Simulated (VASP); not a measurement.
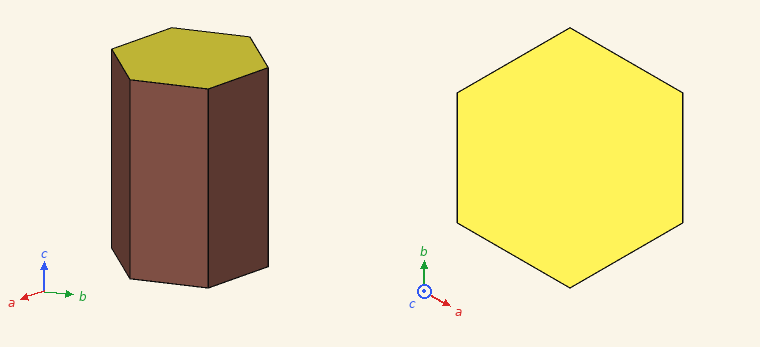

Two views of one computed crystal shape (BFDH rule; symmetry-equivalent faces share a colour; the right view looks down the c axis). A face and its opposite count as equivalent. Forms under 0.4 % of the area are left out.

Q: What symmetry does this shape have?

A: Hexagonal, Laue class 6/mmm. A BFDH shape is always centrosymmetric and shows few forms, so it can't tell the point group within that class, and the other Laue class of the same system could look alike. It was computed for CeB2Rh3 in P6/mmm, with forms {100} and {001}.

Source: the end point of a relaxation with VASP Kohn-Sham DFT of a periodic cell, PBE, VASP PAW PBE potentials, recommended, release 54 in VASP 6.6.1.

Timing: the PBE cell relaxation behind this (6 atoms in its input) took 17 min of wall time on one MPI rank of Intel Xeon Platinum 8488C (Sapphire Rapids). The command was `mpirun -np 1 vasp_std > vasp.out`. The host was shared with other jobs.
